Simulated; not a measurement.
Single-point calculation, with input and output: NiH

NiH (2 atoms in the cell), set up with DFT, PBE, plane waves, PAW.

The structure derives from a Materials Project entry.

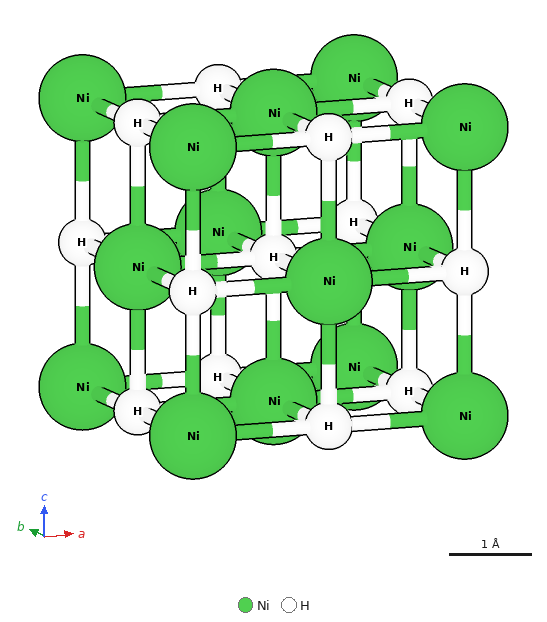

**Figure 1.** The structure as given in the input (ball-and-stick view of the cell 4 times as large as that of the calculation, set on its symmetry axes, seen slightly off an axis). Near neighbours in the crystal (not all of them lie inside the picture): Ni has 6 H at 1.80 Å; H has 6 Ni at 1.80 Å.

**The input**
```yaml
crystal:
  lattice:
    - [0.0, 1.8033995412, 1.8033995412]
    - [1.8033995412, 0.0, 1.8033995412]
    - [1.8033995412, 1.8033995412, 0.0]
  atoms:
    - { symbol: Ni, position: [0.0, 0.0, 0.0] }
    - { symbol: H, position: [0.5, 0.5, 0.5] }
basis:
  ecutwfc: 420
kpoints:
  mp_grid: { grid: [20, 20, 20] }
hamiltonian:
  xc: pbe
scf:
  max_iter: 60
output:
  forces: true
  eigenvalues: true
  stress: true
```

Run on 1 thread of Arm Neoverse V1, 24 GiB of memory available, shared host.

Run as:
```bash
dft run input.yaml --threads 1 --pin off --max-ram 2560MiB --backend cpu --events-out ev --progress --plain --runs-dir out
```

**The program's output**
```
Error: YAML parse error: `scf.occupations.method` is required: fixed only where the cell keeps a band gap throughout the run, explicit beside scf.occupations.values (under evaluate: without them), else a smearing such as fermi_dirac (scf.occupations.width is optional; its entry in the input reference gives the default)
```

**What the run reported**

| quantity | value |
| --- | --- |
| outcome | refused by the program |
| space group (tolerance 0.01 Å) | Fm-3m (225) |

**What went wrong**

The input was spoiled on purpose: no occupation method (`scf.occupations`). The program refused the input: “YAML parse error: `scf.occupations.method` is required: fixed only where the cell keeps a band gap throughout the run, explicit beside scf.occupations.values (under evaluate: without them), else a smearing such as fermi_dirac (scf.occupations.width is optional; its entry in the input reference gives the default)”

Run time: the run behind this (2 atoms in its input) lasted 0.01 s of wall time on one thread of Arm Neoverse V1. The machine was shared, so the time is rough. The program was a development build.
